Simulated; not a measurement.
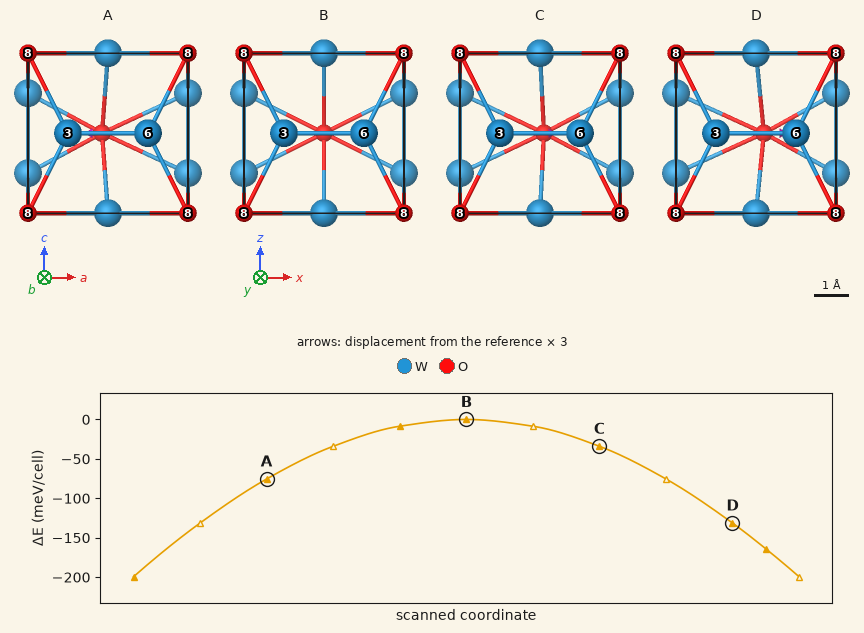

Frames of a one-coordinate scan of solid W₃O (Pm-3n). Hollow markers are points alike by symmetry, not computed again. The picture is a ball-and-stick view of the cell of the calculation, seen along the b axis. Purple arrows: displacements from the reference.

Level of theory: DFT PBEsol, scalar-relativistic, plane waves, PAW. Set-up: plane-wave cutoff 420 eV; k-point mesh 8 × 8 × 8; occupations gaussian; smearing width 0.15 eV; no spin polarisation. Energies (free energies at the smearing named) are counted from the relaxed crystal.

> What is being scanned?

An O atom (one in each cell of 8 atoms) is moved along Cartesian [1 0 0], all else fixed. In the frames the displacement is −0.18 Å (A), 0.00 Å (B), 0.12 Å (C), 0.24 Å (D). The lowest computed point lies at the displacement −0.30 Å and 0.30 Å (by symmetry) (−199.3 meV/cell). A local maximum lies at 0.00 Å (0.0 meV/cell). The energy is still falling at the end of the range, so the minimum along this coordinate lies there or beyond. The reference isn't the lowest point: the distortion gains at least 199.3 meV/cell. The distortion takes the space group from Pm-3n to Pmm2.

Run times: 7 of the runs behind this (PBEsol single point; inputs of 8 atoms) took 26 to 63 s of wall time each (median 59 s), on 2 threads of Intel Xeon at 2.5 GHz (Skylake/Cascade Lake). Launch command: `dft run input.yaml --threads 2 --pin off --max-ram 5120MiB --backend cpu --events-out ev --progress --plain --runs-dir out`. The hosts were shared with other jobs. The program was a development build.
